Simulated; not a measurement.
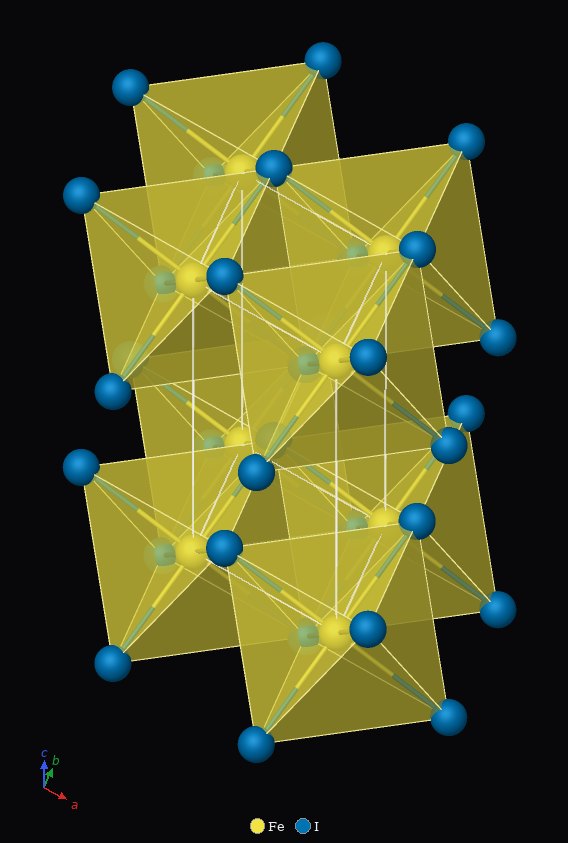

We look at a polyhedral model of the crystal from a general direction. The lines enclose the unit cell; boundary atoms appear with their images. Some neighbours outside the box are added.

Lattice parameters: a = 4.116 Å, b = 4.047 Å, c = 6.672 Å, α = 90.41°, β = 89.94°, γ = 120.86°.

Bond cut-offs: Fe–I up to 3.52 Å (cut-off distances).

The composition is FeI2.

**What surrounds each I atom?**

Each I has three Fe in a trigonal pyramidal arrangement at about 2.8 to 2.9 Å.

**Is the bonded network molecular, chain-like, layered or three-dimensional?**

The bonds build FeI2 layers parallel to (001).

**State the type of polyhedra and their mode of sharing.**

The polyhedra are FeI6 octahedra; they share edges.

The model was built from a structure as deposited in the Crystallography Open Database. Earlier steps of the study, as a rule a relaxation of our own, may have changed the cell and positions, so they can lie some per cent off the listed ones. An electronic-structure calculation with the program was run on it.

Cost: the run behind this (3 atoms in its input, 3 SCF iterations) took 2.1 min of wall time on 4 threads of Intel Xeon 6975P-C (Granite Rapids), with a peak memory of 1.9 GiB. The host was shared, so the time is rough. The program was a development build.
